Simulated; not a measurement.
System: Al2O3.

The calculation's input:

```
crystal:
  lattice:
    - [-1.4941055289, -2.5878666879, 0.0]
    - [1.4941055289, -2.5878666879, 0.0]
    - [0.0, 0.0, 17.6539228144]
  atoms:
    - { symbol: Al, position: [1.0, 1.0, 0.5418281629] }
    - { symbol: Al, position: [0.3333333333, 0.3333333333, 0.8657207238] }
    - { symbol: Al, position: [0.6666666667, 0.6666666667, 0.2179356019] }
    - { symbol: Al, position: [1.0, 1.0, 0.0556367478] }
    - { symbol: Al, position: [0.3333333333, 0.3333333333, 0.3795293088] }
    - { symbol: Al, position: [0.6666666667, 0.6666666667, 0.7034218697] }
    - { symbol: O, position: [1.0, 1.0, 0.701999794] }
    - { symbol: O, position: [0.3333333333, 0.3333333333, 0.0542146721] }
    - { symbol: O, position: [0.6666666667, 0.6666666667, 0.378107233] }
    - { symbol: O, position: [1.0, 1.0, 0.1637191508] }
    - { symbol: O, position: [0.3333333333, 0.3333333333, 0.4876117118] }
    - { symbol: O, position: [0.6666666667, 0.6666666667, 0.8115042728] }
    - { symbol: O, position: [1.0, 1.0, 0.9174254765] }
    - { symbol: O, position: [0.3333333333, 0.3333333333, 0.2696403545] }
    - { symbol: O, position: [0.6666666667, 0.6666666667, 0.5935329155] }
basis:
  ecutwfc: 420
kpoints:
  mp_grid: { grid: [9, 9, 2] }
hamiltonian:
  xc: lda
scf:
  occupations: { method: gaussian, width: 0.05 }
output:
  forces: true
  stress: true
  eigenvalues: true
  write_density: true
  write_potential: true
  elf: true
  volumetric_format: npy
```

Launched as:

```sh
dft run input.yaml --threads 2 --pin off --max-ram 5120MiB --backend cpu --events-out ev --progress --plain --runs-dir out
```

Below, planes, directions and counts refer to the conventional cell (a = 2.99 Å, b = 2.99 Å, c = 17.65 Å, α = 90.00°, β = 90.00°, γ = 120.00°).

Space group P3m1; a cell that goes back to a database of computed crystals (as listed there, or changed since), not necessarily the ambient phase; not relaxed (largest force 1.4 eV/Å); computed pressure about −3 GPa in this cell.

Method: DFT LDA, scalar-relativistic, plane waves, PAW.

Predict the valence pseudo-density and electron localisation function between the atoms.

Al–O (1.91 Å): the density is about 0.6 e/Å³ at the midpoint; the ELF peaks at about 0.85 in the valence shell of O, 0.7 Å from its nucleus, and is about 0.80 at the midpoint.

Does the calculation make it a metal, or give it a gap?

It is gapped, with a Kohn–Sham gap of 3.2 eV at the computed k-points (the band edges may lie off the mesh, which would make the gap smaller).

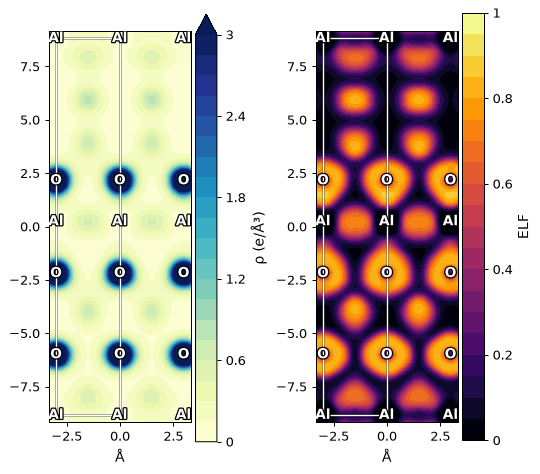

Computed valence pseudo-density and electron localisation function on the (100) plane of the conventional cell, in this order. Atoms just off the plane (Al, 0.9 Å away and O, 0.9 Å away) can leave unmarked features too.

Run time: the LDA single point behind this (15 atoms in its input) took 13 s of wall time on 2 threads of Arm Neoverse V1, with a peak memory of 0.4 GiB. The host was shared, and the program was a development build.
